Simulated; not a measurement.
**Energy of Al₃GaN₄ along a shift of atoms along one path**

System: Al₃GaN₄ (Cm, 8 atoms in the cell).
Method: DFT r2SCAN, scalar-relativistic, plane waves, PAW, no spin polarisation.

The 6 runs differ only in the geometry, by a shift of atoms along one path in a fixed cell. The shift s is measured from run 4: Al3 moves along the Cartesian direction (0.00, −0.71, −0.71), and Al1, Al2, N5, N6, N7 and N8 with it in fixed proportion. The structure derives from a Materials Project entry.

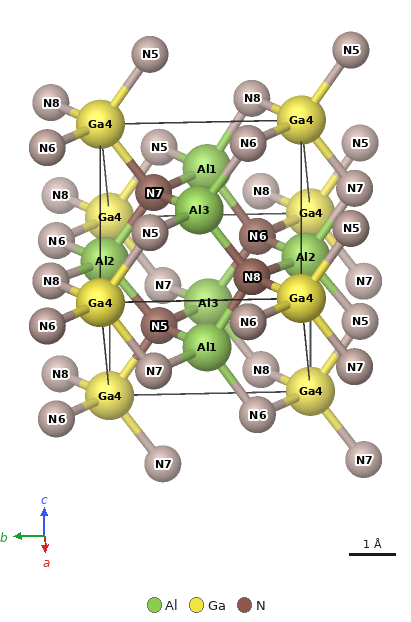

Figure 1. The structure of run 4 (ball-and-stick view of the cell of the calculation, seen at an oblique angle; neighbours outside the cell are drawn fainter; atoms are numbered from 1 in the order of the input). An atom can appear more than once, as a periodic image.

## Input of run 4
```yaml
crystal:
  lattice:
    - [4.4012372926, 0.0, 0.0]
    - [0.0, 4.4012372926, 0.0]
    - [0.0, 0.0, 4.4012372926]
  atoms:
    - { symbol: Al, position: [0.5, 0.4919669546, 0.0] }
    - { symbol: Al, position: [0.5, 0.0, 0.4919669546] }
    - { symbol: Al, position: [0.0, 0.5080330454, 0.5080330454] }
    - { symbol: Ga, position: [0.0, 0.0, 0.0] }
    - { symbol: "N", position: [0.7444581602, 0.7418503935, 0.2529340731] }
    - { symbol: "N", position: [0.7444581602, 0.2529340731, 0.7418503935] }
    - { symbol: "N", position: [0.2607573733, 0.7470659269, 0.7470659269] }
    - { symbol: "N", position: [0.2503263063, 0.2581496065, 0.2581496065] }
basis:
  ecutwfc: 500
kpoints:
  mp_grid: { grid: [6, 6, 6] }
hamiltonian:
  xc: r2scan
scf:
  occupations: { method: gaussian, width: 0.05 }
output:
  forces: true
  stress: true
  eigenvalues: true
```

Command:
```bash
dft run input.yaml --threads 2 --pin off --max-ram 5120MiB --backend cpu --events-out ev --progress --plain --runs-dir out
```

Run 2 differs from it as follows:
```diff
-    - { symbol: Al, position: [0.5, 0.4919669546, 0.0] }
-    - { symbol: Al, position: [0.5, 0.0, 0.4919669546] }
-    - { symbol: Al, position: [0.0, 0.5080330454, 0.5080330454] }
+    - { symbol: Al, position: [0.5, 0.4759008638, 0.0] }
+    - { symbol: Al, position: [0.5, 0.0, 0.4759008638] }
+    - { symbol: Al, position: [0.0, 0.5240991362, 0.5240991362] }
-    - { symbol: "N", position: [0.7444581602, 0.7418503935, 0.2529340731] }
-    - { symbol: "N", position: [0.7444581602, 0.2529340731, 0.7418503935] }
-    - { symbol: "N", position: [0.2607573733, 0.7470659269, 0.7470659269] }
-    - { symbol: "N", position: [0.2503263063, 0.2581496065, 0.2581496065] }
+    - { symbol: "N", position: [0.7444581602, 0.73663486, 0.2477185396] }
+    - { symbol: "N", position: [0.7444581602, 0.2477185396, 0.73663486] }
+    - { symbol: "N", position: [0.2711884402, 0.7522814604, 0.7522814604] }
+    - { symbol: "N", position: [0.2398952394, 0.26336514, 0.26336514] }
```

## Results, with one run withheld

| run | shift s of Al3 (Å) | free energy per atom, from the lowest run given (meV) | pressure (GPa) | gap on the mesh (eV) | force along the path (eV/Å) |
| --- | --- | --- | --- | --- | --- |
| 1 | −0.1250 | 54.15 | −0.29 | 3.81 | 5.041 |
| 2 | −0.1000 | ? | ? | ? | ? |
| 3 | −0.0750 | 27.11 | −0.15 | 3.90 | 3.610 |
| 4 | 0.0000 | 3.39 | −0.03 | 3.99 | 1.447 |
| 5 | 0.0250 | 0.00 | −0.01 | 4.00 | 0.724 |
| 6 | 0.1500 | 16.95 | −0.10 | 3.94 | −2.891 |

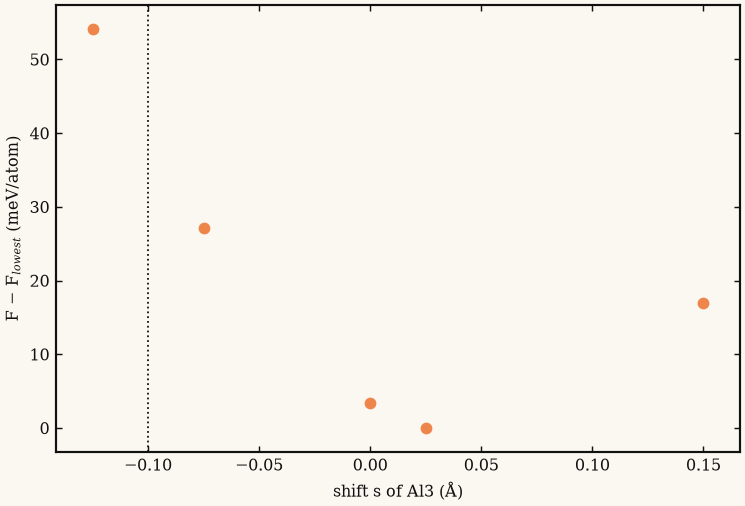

Figure 2. Free energy per atom of the runs given; the dotted line marks run 2.

Fit the runs given and predict run 2.

A cubic polynomial in the coordinate, fitted to the 5 runs given, misses them by under 0.01 meV per atom. With x = s + 0.0050, it reads F = 4.345 − 199.09 x + 1803.8 x² + 34.597 x³ (meV per atom). At run 2 it gives 39.51 meV per atom, and the run itself gives 39.51. The slope of the fit gives a force −dF/ds of 4.327 eV/Å along the path (summed over the atoms that move), and the printed forces give 4.327 eV/Å. The fit has its minimum at s = 0.0501 Å. The gap on the mesh lies between 3.81 eV (run 1) and 4.00 eV (run 5); run 2 has 3.86 eV. These are gaps of this functional on this mesh, which can miss the band edges; they aren't the measured gap.

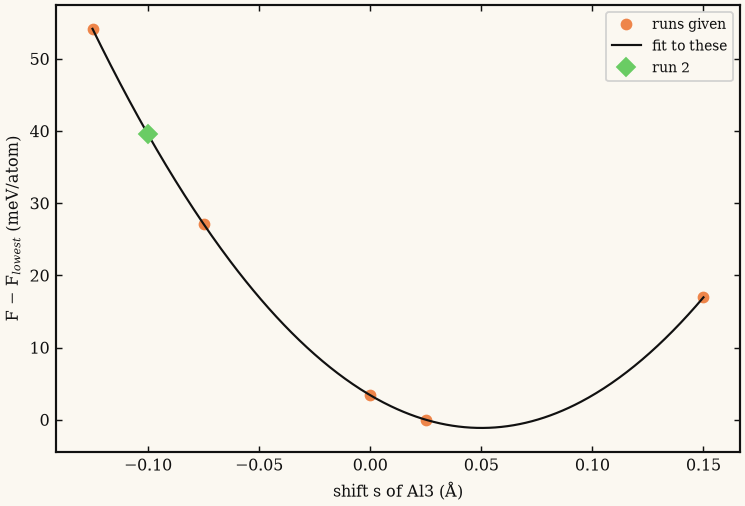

Figure 3. The fit and the withheld run.

## Output, shortened to warnings, some set-up lines, iterations and results (run 2)
```
Basis set: ecut = 500 eV, 2109 PW (Γ), exchange–correlation on 144×144×144 points (64 copies of the dense FFT grid, shifted against one another)
Symmetry: 2 space group operations
k-points: 68 of 216 (time reversal used)
Initial density: superposition of atomic densities (neutral atoms: chi_scale 0, normalization atom), corrected by the library's trained network
[...]
SCF iter   1: F=—  HF=-6961.118228 eV  |F-HF|=—  |Δ(HF+E_count)|=         —  Δρ=8.35e-3  dr2=4.68e-2  dr2_τ=5.51e-1  ethr=1.77e-3  ⟨swp⟩=7.0  Hψ=10308  notcnv=0
SCF iter   2: F=—  HF=-6961.362286 eV  |F-HF|=—  |Δ(HF+E_count)|=   2.44e-1  Δρ=5.15e-3  dr2=1.82e-2  dr2_τ=3.62e-4  ethr=1.12e-4  ⟨swp⟩=2.2  Hψ=4253  notcnv=0  defer=252
SCF iter   3: F=—  HF=-6961.360228 eV  |F-HF|=—  |Δ(HF+E_count)|=   2.06e-3  Δρ=2.55e-3  dr2=2.66e-3  dr2_τ=2.92e-4  ethr=4.34e-5  ⟨swp⟩=2.0  Hψ=3228  notcnv=0  defer=184
SCF iter   4: F=—  HF=-6961.359381 eV  |F-HF|=—  |Δ(HF+E_count)|=   8.47e-4  Δρ=4.11e-4  dr2=8.51e-5  dr2_τ=3.45e-5  ethr=6.33e-6  ⟨swp⟩=2.6  Hψ=3312  notcnv=0  defer=184
SCF iter   5: F=—  HF=-6961.359397 eV  |F-HF|=—  |Δ(HF+E_count)|=   1.65e-5  Δρ=1.27e-4  dr2=1.30e-5  dr2_τ=5.26e-7  ethr=2.03e-7  ⟨swp⟩=2.8  Hψ=3138  notcnv=0  defer=184
SCF iter   6: F=—  HF=-6961.359401 eV  |F-HF|=—  |Δ(HF+E_count)|=   3.19e-6  Δρ=5.14e-5  dr2=1.95e-6  dr2_τ=1.44e-7  ethr=3.10e-8  ⟨swp⟩=2.0  Hψ=3133  notcnv=0  defer=184
SCF iter   7: F=-6961.359400 eV  HF=-6961.359400 eV  |F-HF|=9.46e-9  |Δ(HF+E_count)|=   2.15e-7  Δρ=9.20e-6  dr2=6.12e-8  dr2_τ=8.56e-9  ethr=2.38e-10  ⟨swp⟩=8.7  Hψ=9282  …
SCF 1 converged in 7 iterations: F = -6961.359400 eV  dr2 = 6.12e-8
SCF converged after 7 iterations
Free energy (F): -6961.359400 eV
Harris-Foulkes:  -6961.359400 eV  (|F-HF|=9.46e-9)
Internal energy: -6961.359400 eV  (E = F + TS)
E sigma→0 (E₀):  -6961.359400 eV
Fermi energy:    9.377848 eV
--- Per-component energies (eV) ---
  E_band       = 6.478220
  E_kinetic    = 727.810219
  E_local      = -3069.913456  (includes V_loc(G=0)·N_el)
  E_nonlocal   = 639.240571
  E_hartree    = 1352.768492
  E_xc         = -418.107276
  E_vxc        = -500.811362  (∫ρ·V_xc dr)
  E_paw        = -3944.392409  (= ΣΔE_a)
  E_vpaw       = -522.425570  (= ΣTr[D̂ρ^β])
  E_aug_tail   = 0.000034  (compensation charges beyond the density's cutoff)
  E_vtau       = 27.038728  (kinetic-family band-sum trace: ∫τ·v_τ [+ j·A + Jᵃ·Aᵃ] dr)
  E_ewald      = -2247.813923
  E_core_change = -0.951652  (= ΣΔE_core)
  E_smearing   = -0.000000  (= −TS)
  E_closure    = 0.000000  (closes the sum)
  Σ components = -6961.359400   (vs F -6961.359400, Δ=0.00e0)
--- Forces (eV/Å), atoms counted from 1 ---
  atom   1  Al    -0.04417751     1.25270188    -0.00456389
  atom   2  Al    -0.04417751    -0.00456389     1.25270188
  atom   3  Al    -0.16039119    -1.24588032    -1.24588032
  atom   4  Ga    -0.00269169     0.00706192     0.00706192
  atom   5  N      0.05205077     0.17626754     0.25115193
  atom   6  N      0.05205077     0.25115193     0.17626754
  atom   7  N     -0.35818443    -0.18737001    -0.18737001
  atom   8  N      0.50555075    -0.24938652    -0.24938652
  max |Σ_I F_I| component: 3.00e-5 eV/Å
--- Stress (GPa, compression-positive) ---
        0.182297      -0.001014      -0.001014
       -0.001040      -0.417027      -0.266267
       -0.001040      -0.266267      -0.417027
  P = ⅓ Tr σ = -0.2173 GPa (-2.173 kbar)
```

Time and hardware: 6 timed runs behind this (r2SCAN single point; inputs of 8 atoms) took 23 s of wall time each, on 2 threads of Arm Neoverse V1. The hosts were shared, so the times are rough. The program was a development build.
